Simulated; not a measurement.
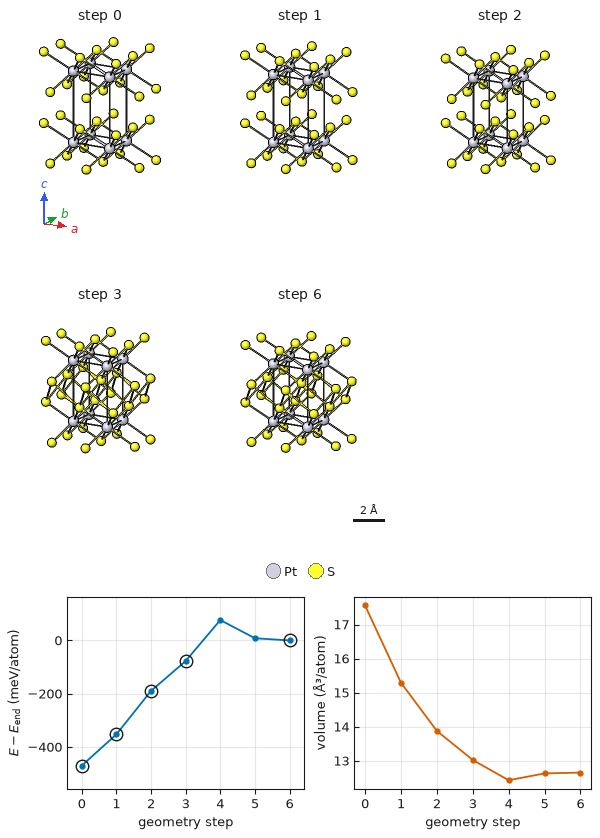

Frames of a relaxation of a crystal of PtS₂ (set up in P-3m1), marked on the history of the run. A ball-and-stick model of the cell of the calculation, seen slightly off an axis.

Case: relaxed at 50 GPa.

Computed with DFT PBEsol, scalar-relativistic, plane waves, PAW.

The input:
```yaml
crystal:
  lattice:
    - [3.5716654603, 0.0, 0.0]
    - [-1.7858327301, 3.0931530224, 0.0]
    - [0.0, 0.0, 4.767898781]
  atoms:
    - { symbol: Pt, position: [0.0, 0.0, 0.0] }
    - { symbol: S, position: [0.3333333333, 0.6666666667, 0.2509787592] }
    - { symbol: S, position: [0.6666666667, 0.3333333333, 0.7490212408] }
basis:
  ecutwfc: 420
kpoints:
  mp_grid: { grid: [12, 12, 8] }
hamiltonian:
  xc: pbesol
scf:
  occupations: { method: gaussian, width: 0.02 }
output:
  forces: true
  stress: true
  eigenvalues: true
relax:
  adjacent_minimum: "off"
  f_tol: 0.001
  max_steps: 60
  cell: { stress_tol: 0.02, p_target: 50.0 }
```

Run as
```bash
dft run input.yaml --threads 1 --pin off --max-ram 1228MiB --backend cpu --events-out ev --progress --plain --runs-dir out
```

> What happens along the run?

The run was cut off at its time limit before it had confirmed the relaxation, so the last structure need not be the relaxed one. After 6 geometry steps the energy has risen by 470 meV per atom. With the target pressure of 50 GPa, the enthalpy E + pV changes by −1060 meV per atom. The pressure goes from −0.01 to 50.10 GPa. The largest moves relative to the cell, 0.21 Å, are those of S2 and S3. S2 goes along +c. Pt stays in place. Cell: a = b 3.572 → 3.380 Å (−5.4 %), c 4.768 → 3.837 Å (−19.5 %). Volume −27.9 %. Among the contacts that change: S2–S3 3.145 → 2.454 Å, Pt1–S2 2.384 → 2.278 Å. The space group stays P-3m1 (No. 164). The run took 85 s on 1 thread of Arm Neoverse N1, with other jobs on the host, peak memory 0.4 GiB. From step 0 to 1: S atoms move most (0.05 Å), volume −12.9 %, energy +118 meV per atom. From step 1 to 2: S atoms move most (0.08 Å), volume −9.3 %, energy +163 meV per atom. From step 2 to 3: S atoms move most (0.08 Å), volume −6.2 %, energy +112 meV per atom. From step 3 to 6: S atoms move most (0.03 Å), volume −2.8 %, energy +77.3 meV per atom.

| step | E − E(0), meV/atom | largest force component, eV/Å | pressure, GPa | volume, Å³/atom |
| --- | --- | --- | --- | --- |
| 0 | 0.00 | 0.0000 | -0.01 | 17.558 |
| 1 | 117.53 | 1.2705 | 22.47 | 15.292 |
| 2 | 280.62 | 1.5661 | 38.57 | 13.877 |
| 3 | 392.90 | 0.7440 | 46.12 | 13.023 |
| 4 | 546.75 | 0.3403 | 54.89 | 12.430 |
| 5 | 478.46 | 0.0651 | 50.56 | 12.630 |
| 6 | 470.16 | 0.0320 | 50.10 | 12.655 |
